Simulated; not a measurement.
System: GdCu, space group Pm-3m (No. 221).

Structure:
```xyz
2
Lattice="3.5020 0.0000 0.0000 0.0000 3.5020 0.0000 0.0000 0.0000 3.5020" Properties=species:S:1:pos:R:3 pbc="T T T"
Gd    1.7510    1.7510    1.7510
Cu    0.0000    0.0000    0.0000
```

One of the inputs:
```
crystal:
  lattice:
    - [3.502, 0.0, 0.0]
    - [0.0, 3.502, 0.0]
    - [0.0, 0.0, 3.502]
  atoms:
    - { symbol: Gd, position: [0.5, 0.5, 0.5], spin: 7.0 }
    - { symbol: Cu, position: [0.0, 0.0, 0.0] }
magnetization:
  spin_polarized: true
kpoints:
  mp_grid: { grid: [9, 9, 9] }
  band_path:
    path:
      - [0.0, 0.0, 0.0]
      - [0.0, 0.5, 0.0]
      - [0.5, 0.5, 0.0]
      - [0.0, 0.0, 0.0]
      - [0.5, 0.5, 0.5]
      - [0.0, 0.5, 0.0]
      - [0.5, 0.5, 0.5]
      - [0.5, 0.5, 0.0]
    npoints: 8
scf:
  occupations: { method: fermi_dirac, width: 0.08 }
hamiltonian:
  xc: pbe
  pseudopotentials: { kind: paw }
output:
  forces: true
  stress: true
  eigenvalues: true
  efg: { contact_densities: true }
  populations: true
  bader: true
  dos: { projected: true, de: 0.2, e_range: [-14, 8] }
```

Method: periodic Kohn-Sham DFT of a crystal at fixed atoms, scaled to the stated factor times the given cell; pressure positive in compression. Level: PBE, collinear spin. The state reached is ferromagnetic.

```json
{"setting": "method", "value": "frozen-core PAW"}
{"setting": "relativity", "value": "scalar"}
{"setting": "k mesh", "value": "9×9×9"}
{"setting": "occupations", "value": "Fermi–Dirac"}
{"setting": "smearing width", "value": "0.08 eV"}
{"setting": "wave cutoff", "value": "420 eV"}
{"setting": "PAW set", "value": "soft_2"}
```

V(given) is 21.47 Å³/atom.

What does the calculation give for the pressure against V/V(given)? The V/V(given) takes the values 0.96, 0.98, 1.00, 1.02, 1.04.

The pressure falls from 3.496 GPa at V/V(given) 0.96 to −1.807 GPa at 1.04, and changes sign near 1.01. The volume at zero pressure from a fit of the pressures is 21.7 Å³/atom. The bulk modulus from that fit is 63.5 GPa.

| V/V(given) | pressure (GPa) |
| --- | --- |
| 0.96 | 3.496 |
| 0.98 | 1.955 |
| 1.00 | 0.568 |
| 1.02 | −0.682 |
| 1.04 | −1.807 |

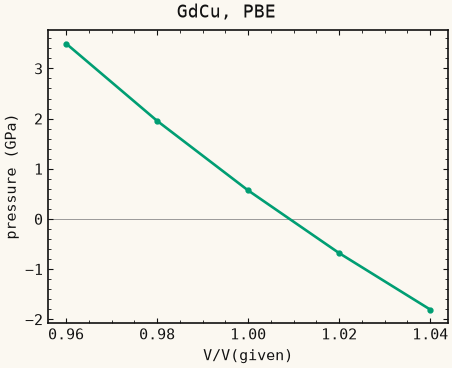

Note: no spin-orbit coupling on heavy atoms; open f shell, the state may not be the lowest.

Cost: 5 timed runs behind this (inputs of 2 atoms) needed 6.8 to 14 s of wall time each (median 8 s), on one thread (processor not recorded). The program was a development build.
